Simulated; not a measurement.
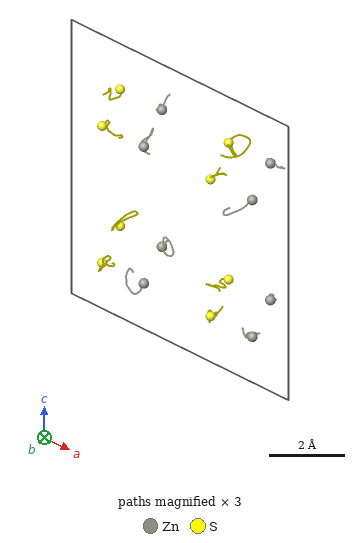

Molecular dynamics of a 16-atom cell of ZnS (set up in P6_3mc), 183 fs long. Lines trace each atom's path, in the colour of its element; spheres stand at the starting positions. The excursions are magnified 3 times. Seen along the b axis in the simulation cell.

Computed with an electronic-structure code, DFT PBE, scalar-relativistic, plane waves, PAW. Set-up: plane-wave cutoff 420 eV; k-point mesh 2 × 2 × 2; Fermi-Dirac smearing 0.02 eV; Langevin thermostat and barostat (NPT); set temperature 200 K; time step 3 fs; friction 0.02 per fs; target pressure 2 GPa.

### What do the traces tell about the motion?

In the second half of the run the atoms are, in the root-mean-square, this far from where they began (common drift taken out): Zn 0.15 Å, S 0.14 Å. That is small against the typical shortest distance between atoms in the first frame, about 2.3 Å: the atoms vibrate about their sites and the arrangement holds. Over the second half the temperature averages 202 K (spread ±36 K). The potential energy is still drifting at the end, so the run hasn't reached equilibrium. The potential energy in the second half lies on average 26.1 meV per atom above the first frame. The mean pressure there is 3.0 GPa. The volume ends +0.1 % from the start. The conserved quantity stays between −0.049 and 0.053 meV per atom of its start. A straight-line fit has a slope that amounts to −0.017 meV per atom over 183 fs (under 0.1 % of the mean kinetic energy), and the ripple about it is 0.6 % of the kinetic energy's fluctuation. With a drift under 2 % and a ripple under 7 %, the integration is accurate.

Cost: the PBE dynamics run behind this (16 atoms in its input) took 98 s (wall time) on 4 threads of Intel Xeon 6975P-C (Granite Rapids). The command was `dft run input.yaml --threads 4 --pin off --max-ram 5120MiB --backend cpu --events-out ev --progress --plain --runs-dir out`. The host was shared, so the time is rough. The program was a development build.
